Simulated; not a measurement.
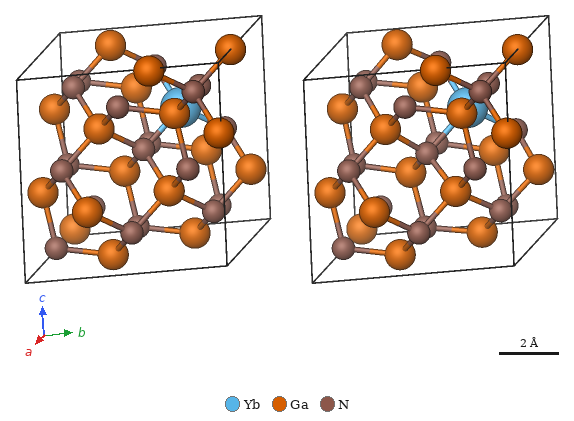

Two geometries of a defect cell of composition YbGa$_{17}$N$_{18}$, drawn at one scale. One is the start of a relaxation, the other its converged end. Style: ball-and-stick. Shown: the cell of the calculation (origin shifted), slightly off an axis.

Computed with an electronic-structure code, DFT PBE+U, scalar-relativistic, plane waves, PAW. Settings: plane-wave cutoff 420 eV; k-point mesh 2 × 2 × 2; occupations gaussian; smearing width 0.02 eV; mesh shifted by (0.5, 0.5, 0.5); U Yb 6.0 eV; collinear spin; atoms relaxed in a fixed cell; force threshold 0.03 eV/Å; at most 40 steps.

> Which geometry has the lower energy?

The right one is the relaxed one. After 3 accepted moves (4 points after the start) the energy has fallen by 1.557 eV per cell of the calculation. Largest force component: 4.4 eV/Å at the start, 0.019 eV/Å at the end. The line search rejected the trial step at point 2 of the run, counted from 0. The largest moves, 0.18 Å, are those of N atoms. By element the largest moves are N 0.18 Å, Ga 0.05 Å, Yb 0.01 Å. The cell stays as it was. Near-neighbour distances that change, for instance: N–Yb 1.975 → 2.167 Å, N–Yb 1.967 → 2.145 Å, N–Yb 3.268 → 3.227 Å, Ga–N 1.975 → 1.939 Å. Among the angles between lasting bonds that change: N–Ga–N 109.8° → 105.1°, Yb–N–Ga 109.8° → 105.3°, Ga–N–Ga 109.2° → 113.4°.

Limits of the set-up: the periodic images lie only 7.7 Å apart, so the values are limited by the cell's size.

The PBE+U relaxation behind this (36 atoms in its input) needed 53 s of wall time on 8 threads of Arm Neoverse V2, with a peak memory of 2 GiB. Command: `dft run input.yaml --threads 8 --pin off --max-ram 16384MiB --backend cpu --events-out ev --progress --plain --runs-dir out`. The host was shared with other jobs. The program was a development build.
